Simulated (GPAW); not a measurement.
System: wurtzite AlN, space group P6_3mc (No. 186), 4 atoms in the cell; a = 3.113 Å, c = 4.981 Å (hexagonal axes). Starting point: LDA, the program's PAW data sets (release 1.2.1) made for this functional, no spin polarisation, no spin-orbit coupling, 4×4×3 k mesh, 600 eV cutoff, Fermi-Dirac smearing of 0.001 eV (GPAW 26.7.0). Many-body step: G0W0 with response cutoff 150 eV, frequency model full frequency and response bands 174, extrapolated in the response cutoff.

In LDA the smallest gap over these k points is 4.24 eV, with direct gaps of 4.24 eV at Γ.

Q: What does G0W0 give?

A: Over the k points that were corrected, the smallest gap goes from 4.24 eV in LDA (direct at Γ) to 6.04 eV in G0W0 (direct at Γ), a change of +1.80 eV (+42 %). The quasiparticle weight (renormalisation factor) lies between 0.78 and 0.81 for the top filled and first empty levels.

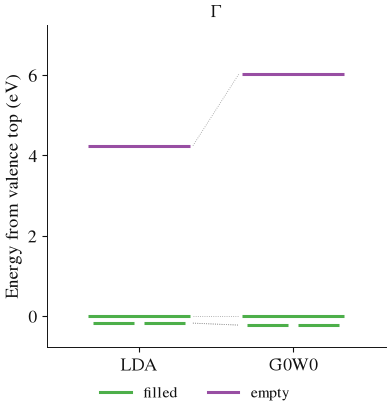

Levels at Γ in LDA and in G0W0, each set counted from its own valence top.

| k point | LDA direct gap (eV) | G0W0 direct gap (eV) |
| --- | --- | --- |
| Γ | 4.24 | 6.04 |

The k mesh is coarse (spacing up to 0.58 Å⁻¹), so the values aren't converged. The quasiparticle gap is taken among the few k points that were corrected. The long-wavelength limit can be off by a per cent or two. The mesh is finite, so these values aren't fully converged.

Cost: the GPAW run behind this (4 atoms in its input) needed 4.7 min of wall time on one thread of AMD EPYC 7R43 (Zen 3). The host was shared with other jobs.
